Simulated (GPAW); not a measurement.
# In (P6_3/mmc) in GPAW: convergence with k mesh

Aim: find how far k mesh must go before the results for In settle, at PBEsol. This setting moves, with any that are tied to it; all else stays.

Program: GPAW 26.7.0. These are calculated values, not measurements. Logs are shortened: lines on timing, memory, paths and dates and some standing lists are left out, and cuts for length are marked. The log counts tension as positive stress, the text compression.

## Step 1: The crystal as given

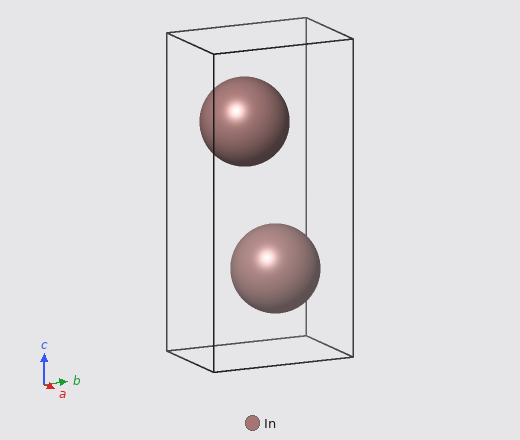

The structure, seen slightly off an axis (indium brown).

This isn't the form of In at room conditions, which is tetragonal.

## Step 2: With k mesh 2 × 2 × 1

File run.py:

```python
from ase.dft.bandgap import bandgap
from ase.io import read, write
from ase.units import GPa
from gpaw import GPAW, PW, setup_paths

setup_paths.insert(0, '.')

atoms = read('In.xyz')

calc = GPAW(mode=PW(600),
            xc='PBEsol',
            kpts={'size': (2, 2, 1), 'gamma': True},
            occupations={'name': 'fermi-dirac', 'width': 0.05},
            nbands=23,
            convergence={'density': 1e-05, 'energy': 1e-05},
            maxiter=100,
            txt='gpaw.txt')
atoms.calc = calc
energy = atoms.get_potential_energy()
forces = atoms.get_forces()
stress = atoms.get_stress()
calc.write('gs.gpw')
write('result.traj', atoms)
print(f'Energy: {energy:.6f} eV')
print('Forces (eV/A):')
print(forces.round(4))
print('Stress (GPa):', (stress / GPa).round(3))
print('Fermi level:', round(calc.get_fermi_level(), 4), 'eV')
print(f'Gap: {bandgap(calc)[0]:.4f} eV, direct: {bandgap(calc, direct=True)[0]:.4f} eV')
```

File In.xyz:

```xyz
2
Lattice="3.3354847820 0.0000000000 0.0000000000 -1.6677423910 2.8886145552 0.0000000000 0.0000000000 0.0000000000 5.5091429200" Properties=species:S:1:pos:R:3 pbc="T T T"
In     1.6677423912      0.9628715183      4.1318571900
In    -0.0000000002      1.9257430369      1.3772857300
```

Potentials or basis: PAW data sets generated in the run's folder for this functional, pw.

Started as:

```bash
$ gpaw-setup -f PBEsol In
$ OMP_NUM_THREADS=1 python run.py
```

Run time: 5.5 s. Hardware: 1 thread of Arm Neoverse V1, shared host; peak memory 0.14 GiB.

Results:

| Quantity | Value |
| --- | --- |
| Free energy | -5.2061 eV |
| Pressure | 10.5 GPa |

## Step 3: With k mesh 3 × 3 × 2

Changes to run.py since step 2:

```diff
@@ -11,3 +11,3 @@
             xc='PBEsol',
-            kpts={'size': (2, 2, 1), 'gamma': True},
+            kpts={'size': (3, 3, 2), 'gamma': True},
             occupations={'name': 'fermi-dirac', 'width': 0.05},
```

In.xyz is that of step 2.

Potentials or basis: PAW data sets generated in the run's folder for this functional, pw.

Started as:

```bash
$ gpaw-setup -f PBEsol In
$ OMP_NUM_THREADS=1 python run.py
```

It took 8.3 s on 1 thread of Arm Neoverse V1, shared host; peak memory 0.14 GiB.

What came out:

```
Free energy            : -5.9875 eV
Pressure               : -2.2 GPa
Band gap on the k mesh : none (metal or under the smearing width)
```

## Step 4: With k mesh 4 × 4 × 2

Changes to run.py since step 3:

```diff
@@ -11,3 +11,3 @@
             xc='PBEsol',
-            kpts={'size': (3, 3, 2), 'gamma': True},
+            kpts={'size': (4, 4, 2), 'gamma': True},
             occupations={'name': 'fermi-dirac', 'width': 0.05},
```

In.xyz is that of step 3.

Started as:

```bash
$ gpaw-setup -f PBEsol In
$ OMP_NUM_THREADS=1 python run.py
```

Run time: 9.1 s. Hardware: 1 thread of Arm Neoverse V1, shared host; peak memory 0.14 GiB.

Results:

- Free energy: -6.0355 eV
- Pressure: -0.3 GPa
- Band gap on the k mesh: none (metal or under the smearing width)

## Step 5: With k mesh 5 × 5 × 3

Changes to run.py since step 4:

```diff
@@ -11,3 +11,3 @@
             xc='PBEsol',
-            kpts={'size': (4, 4, 2), 'gamma': True},
+            kpts={'size': (5, 5, 3), 'gamma': True},
             occupations={'name': 'fermi-dirac', 'width': 0.05},
```

In.xyz is that of step 4.

Started as:

```bash
$ gpaw-setup -f PBEsol In
$ OMP_NUM_THREADS=1 python run.py
```

Run time: 10 s. Hardware: 1 thread of Arm Neoverse V1, shared host; peak memory 0.15 GiB.

It converged, with:

```
Free energy            : -6.4158 eV
Pressure               : -2.0 GPa
Band gap on the k mesh : none (metal or under the smearing width)
```

## Step 6: With k mesh 6 × 6 × 3

Changes to run.py since step 5:

```diff
@@ -11,3 +11,3 @@
             xc='PBEsol',
-            kpts={'size': (5, 5, 3), 'gamma': True},
+            kpts={'size': (6, 6, 3), 'gamma': True},
             occupations={'name': 'fermi-dirac', 'width': 0.05},
```

In.xyz is that of step 5.

Potentials or basis: PAW data sets generated in the run's folder for this functional, pw.

Started as:

```bash
$ gpaw-setup -f PBEsol In
$ OMP_NUM_THREADS=1 python run.py
```

It took 13 s on 1 thread of Arm Neoverse V1, shared host; peak memory 0.15 GiB.

Results (log left out):

```
Free energy            : -6.3607 eV
Pressure               : -1.4 GPa
Band gap on the k mesh : none (metal or under the smearing width)
```

## Step 7: With k mesh 7 × 7 × 4

Changes to run.py since step 6:

```diff
@@ -11,3 +11,3 @@
             xc='PBEsol',
-            kpts={'size': (6, 6, 3), 'gamma': True},
+            kpts={'size': (7, 7, 4), 'gamma': True},
             occupations={'name': 'fermi-dirac', 'width': 0.05},
```

In.xyz is that of step 6.

Started as:

```bash
$ gpaw-setup -f PBEsol In
$ OMP_NUM_THREADS=1 python run.py
```

Run time: 17 s. Hardware: 1 thread of Arm Neoverse V1, shared host; peak memory 0.16 GiB.

The run converged. Its results:

- Free energy: -6.3781 eV
- Pressure: -2.1 GPa
- Band gap on the k mesh: none (metal or under the smearing width)

## Step 8: With k mesh 8 × 8 × 5

Changes to run.py since step 7:

```diff
@@ -11,3 +11,3 @@
             xc='PBEsol',
-            kpts={'size': (7, 7, 4), 'gamma': True},
+            kpts={'size': (8, 8, 5), 'gamma': True},
             occupations={'name': 'fermi-dirac', 'width': 0.05},
```

In.xyz is that of step 7.

Started as:

```bash
$ gpaw-setup -f PBEsol In
$ OMP_NUM_THREADS=1 python run.py
```

Wall time 24 s (1 thread of Arm Neoverse V1, shared host); peak memory 0.17 GiB.

The run converged. Its results:

```yaml
Free_energy: -6.3574 eV
Pressure: -1.7 GPa
Band_gap_on_the_k_mesh: none (metal or under the smearing width)
```

## Step 9: With k mesh 10 × 10 × 6

Changes to run.py since step 8:

```diff
@@ -11,3 +11,3 @@
             xc='PBEsol',
-            kpts={'size': (8, 8, 5), 'gamma': True},
+            kpts={'size': (10, 10, 6), 'gamma': True},
             occupations={'name': 'fermi-dirac', 'width': 0.05},
```

In.xyz is that of step 8.

Potentials or basis: PAW data sets generated in the run's folder for this functional, pw.

Started as:

```bash
$ gpaw-setup -f PBEsol In
$ OMP_NUM_THREADS=1 python run.py
```

Wall time 42 s (1 thread of Arm Neoverse V1, shared host); peak memory 0.2 GiB.

The run converged. Its results:

| Item | Value |
| --- | --- |
| Free energy | -6.4061 eV |
| Pressure | -1.6 GPa |
| Band gap on the k mesh | none (metal or under the smearing width) |

## Step 10: With k mesh 12 × 12 × 7

Changes to run.py since step 9:

```diff
@@ -11,3 +11,3 @@
             xc='PBEsol',
-            kpts={'size': (10, 10, 6), 'gamma': True},
+            kpts={'size': (12, 12, 7), 'gamma': True},
             occupations={'name': 'fermi-dirac', 'width': 0.05},
```

In.xyz is that of step 9.

Potentials or basis: PAW data sets generated in the run's folder for this functional, pw.

Started as:

```bash
$ gpaw-setup -f PBEsol In
$ OMP_NUM_THREADS=1 python run.py
```

gpaw.txt:

```text
__  _  _
 | _ |_)|_||  |
 |__||  | ||/\| - 26.7.0

Input parameters:
  mode=PW(ecut=600.0),
  convergence={'density': 1e-05, 'energy': 1e-05},
  kpts=MonkhorstPack(size=(12, 12, 7), gamma=True),
  maxiter=100,
  nbands=23,
  occupations=Occupations(name='fermi-dirac', width=0.05),
  xc=XC(name='PBEsol')

Diagonalizing LCAO Hamiltonian
Converting LCAO to pw mode

           In

        In

Atoms  # Å, Bohr magnetons
|   | symbol |         x |        y |        z |    initial magnetic moments |
|---|--------|-----------|----------|----------|-----------------------------|
| 0 |     In |  1.667742 | 0.962872 | 4.131857 | ( 0.0000,  0.0000,  0.0000) |
| 1 |     In | -0.000000 | 1.925743 | 1.377286 | ( 0.0000,  0.0000,  0.0000) |

Unit cell  # Å
| periodic |         x |        y |        z |  lengths |     angles |
|----------|-----------|----------|----------|----------|------------|
|      yes |  3.335485 | 0.000000 | 0.000000 | 3.335485 |  90.000000 |
|      yes | -1.667742 | 2.888615 | 0.000000 | 3.335485 |  90.000000 |
|      yes |  0.000000 | 0.000000 | 5.509143 | 5.509143 | 120.000000 |

Number of symmetries: 12
Symmetry operations  # r_c * U_cc + t_c -> r_c
|    | kind |            matrix            |
|----|------|------------------------------|
|  0 |  σ   |  1, 1, 0,  0,-1, 0,  0, 0, 1 |
|  1 |  S6  |  1, 1, 0, -1, 0, 0,  0, 0,-1 |
|  2 |  E   |  1, 0, 0,  0, 1, 0,  0, 0, 1 |
|  3 |  C2  |  1, 0, 0, -1,-1, 0,  0, 0,-1 |
|  4 |  C2  |  0, 1, 0,  1, 0, 0,  0, 0,-1 |
|  5 |  C3  |  0, 1, 0, -1,-1, 0,  0, 0, 1 |
|  6 |  S6  |  0,-1, 0,  1, 1, 0,  0, 0,-1 |
|  7 |  σ   |  0,-1, 0, -1, 0, 0,  0, 0, 1 |
|  8 |  σ   | -1, 0, 0,  1, 1, 0,  0, 0, 1 |
|  9 |  i   | -1, 0, 0,  0,-1, 0,  0, 0,-1 |
| 10 |  C3  | -1,-1, 0,  1, 0, 0,  0, 0, 1 |
| 11 |  C2  | -1,-1, 0,  0, 1, 0,  0, 0,-1 |

BZ-sampling:
  Number of BZ points: 1008
  Number of IBZ points: 112

  Monkhorst-Pack size: [12, 12, 7]
  Monkhorst-Pack shift: [0.041666666666666664, 0.041666666666666664, 0.0]

K-points  # in reciprocal-cell coordinates
|     |                                coordinates |     weight |
|-----|--------------------------------------------|------------|
|   0 | ( -0.00000000,  -0.00000000,   0.00000000) | 0.00099206 |
|   1 | ( -0.00000000,  -0.00000000,   0.14285714) | 0.00198413 |
|   2 | ( -0.00000000,  -0.00000000,   0.28571429) | 0.00198413 |
|   3 | ( -0.00000000,  -0.00000000,   0.42857143) | 0.00198413 |
|   4 | (  0.08333333,  -0.00000000,  -0.42857143) | 0.00595238 |
|   5 | (  0.08333333,  -0.00000000,  -0.28571429) | 0.00595238 |
|   6 | (  0.08333333,  -0.00000000,  -0.14285714) | 0.00595238 |
|   7 | (  0.08333333,  -0.00000000,   0.00000000) | 0.00595238 |
|   8 | (  0.08333333,  -0.00000000,   0.14285714) | 0.00595238 |
|   9 | (  0.08333333,  -0.00000000,   0.28571429) | 0.00595238 |
| ... |                                            |            |
| 111 | (  0.50000000,   0.50000000,   0.42857143) | 0.00595238 |

Plane wave coefficients: 1798
Cutoff: 600.0 eV

Spin-components: 1 (collinear spins)
Bands:           23
Projectors:      12
Spin-degeneracy: 2
Datatype:        complex128

Parallelization:
  kpt:    1
  domain: 1
  band:   1

Density:
  Valence electrons: 26.0
  Components: 1
  Grid points: [20 20 32]
  Charge: 0.0  # |e|

Potential:
  Grid points: [20 20 32]

species:
  In:
    name:    Indium
    Z:       49.0
    valence: 13
    core:    36
    charge:  0.0  # [|e|]
    compensation charges:
      type: gauss
      rc: 0.36  # [Å]
      lmax: 2
    cutoffs:
      filter: 2.09  # [Å]
      core: 2.48  # [Å]
    projectors
    | kind |    occ | energy [eV] | rcut [Å] |
    |------|--------|-------------|----------|
    |   5s |  2.000 |      -8.248 |    1.185 |
    |   5p |  1.000 |      -2.521 |    1.244 |
    |   4d | 10.000 |     -18.596 |    1.148 |
    |    s |        |      18.964 |    1.185 |
    |    p |        |      24.691 |    1.244 |
    |    d |        |       8.615 |    1.148 |

    Using partial waves for In as LCAO basis

Reference energy: -319805.218446  # eV

eigensolver:
  PPCG
  Converge bands: occupied
  niter=2

density mixing:
  MSR1-Mixer
  Pratt-step length: 0.05
  Maximum mixing coefficient: 0.75
  Old densities: 10
  SVD Regularization: 0.005
  Good broyden scale: 1.0
  Trust region scale: 1.0
  Backstep threshold: 4.0
  History deletion threshold: 6.0
  Fourier metric: weight=20.0, sigma=0.015

occupation numbers:
  Fermi-Dirac:
    width: 0.0500  # eV

poisson solver:
  ecut: 4800.0  # eV

xc functional:
  name: PBEsol with 2 nearest neighbor stencil

convergence criteria:
[... 6 lines left out ...]
|iter     | |      energy | eigst |  dens |
|---------|-|-------------|-------|-------|
|iter:   1| |   -6.450243 | -0.40 |       |
|iter:   2| |   -6.442617 | -2.33 | -1.57 |
|iter:   3| |   -6.382736 | -2.57 | -1.60 |
|iter:   4| |   -6.380550 | -3.54 | -2.06 |
|iter:   5| |   -6.380708 | -4.47 | -2.69 |
|iter:   6| |   -6.380722c| -6.12 | -3.60 |
|iter:   7| |   -6.380723c| -7.03 | -4.17 |
|iter:   8| |   -6.380723c| -7.81c| -4.85 |
|iter:   9| |   -6.380723c| -8.41c| -5.54c|

Converged in 9 steps
Energy contributions relative to reference atoms: (reference = -319805.218446)

Energy contributions:
  Kinetic:          20.247557
  Coulomb:         -18.692273
  Zero:              0.316880
  External:          0.000000
  Xc:               -8.249840
  Entropy:          -0.006094
  Spinorbit:         0.000000
  ----------------------------
  Free energy:      -6.383770
  Extrapolated:     -6.380723

dipole moment: (-0.000000, -0.000000, -0.000001)  # |e|*Ang

Fermi level: 6.683
Eigenvalues  # (at kpt = [-0.000, -0.000, 0.000])
| band index |      eig [eV] | occ [0-2] |
|------------|---------------|-----------|
|          0 |        -7.856 |     2.000 |
|        ... |               |           |
|          5 |        -7.735 |     2.000 |
|          6 |        -7.667 |     2.000 |
|          7 |        -7.667 |     2.000 |
|          8 |        -7.484 |     2.000 |
|          9 |        -7.484 |     2.000 |
|         10 |        -2.803 |     2.000 |
[... 8 lines left out ...]
|         19 |        18.065 |     0.000 |
|         20 |        20.463 |     0.000 |
|        ... |               |           |
|         22 |        20.955 |     0.000 |

No gap
No difference between direct/indirect transitions

Forces  # eV/Ang
|        x |        y |        z |
|----------|----------|----------|
| -0.00000 |  0.00000 | -0.00001 |  # In   0
|  0.00000 | -0.00000 |  0.00001 |  # In   1

Stress tensor  # eV/Ang^3
|         x |         y |        z |
|-----------|-----------|----------|
|  0.008150 | -0.000000 | 0.000000 |
| -0.000000 |  0.008150 | 0.000000 |
|  0.000000 |  0.000000 | 0.014957 |

# Writing to gs.gpw (mode='')
```

stdout:

```text
Energy: -6.380723 eV
Forces (eV/A):
[[-0.  0. -0.]
 [ 0. -0.  0.]]
Stress (GPa): [ 1.306  1.306  2.396  0.     0.    -0.   ]
Fermi level: 6.6826 eV
Gap: 0.0000 eV, direct: 0.0000 eV
```

Run time: 58 s. Hardware: 1 thread of Arm Neoverse V1, shared host; peak memory 0.24 GiB.

Results:

```yaml
Free_energy: -6.3838 eV
Pressure: -1.7 GPa
Band_gap_on_the_k_mesh: none (metal or under the smearing width)
```

## Step 11: Summary

```
     k mesh  energy less the tightest run, at zero smearing (meV/atom)  pressure (GPa)  SCF cycles  CPU time (s)  peak memory (GiB)
  2 × 2 × 1                                                     598.57           10.50           9           5.5               0.14
  3 × 3 × 2                                                     206.20           -2.17           9           8.3               0.14
  4 × 4 × 2                                                     181.06           -0.30          10           9.1               0.14
  5 × 5 × 3                                                     -14.89           -1.95           9            10               0.15
  6 × 6 × 3                                                      15.44           -1.42           9            13               0.15
  7 × 7 × 4                                                       2.91           -2.06           9            17               0.16
  8 × 8 × 5                                                      14.53           -1.67           9            24               0.17
10 × 10 × 6                                                     -11.09           -1.63           9            42                0.2
12 × 12 × 7                                                       0.00           -1.67           9            58               0.24
```

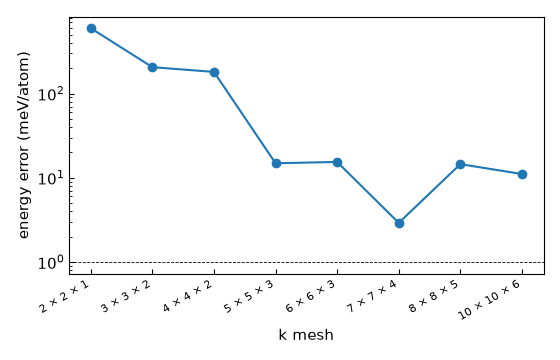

Size of the energy error against the tightest run, which is left out; errors under 0.01 meV/atom are drawn at 0.01, and the dashed line marks 1 meV/atom.

Against the tightest run, the pressure stays within 0.1 GPa from 8 × 8 × 5 on. Not settled before the last step: the energy (to 1 meV/atom). Meshes of other sizes hit other points, so gaps and Fermi surfaces needn't settle smoothly. The tightest run that finished is the yardstick and may itself not be fully converged.
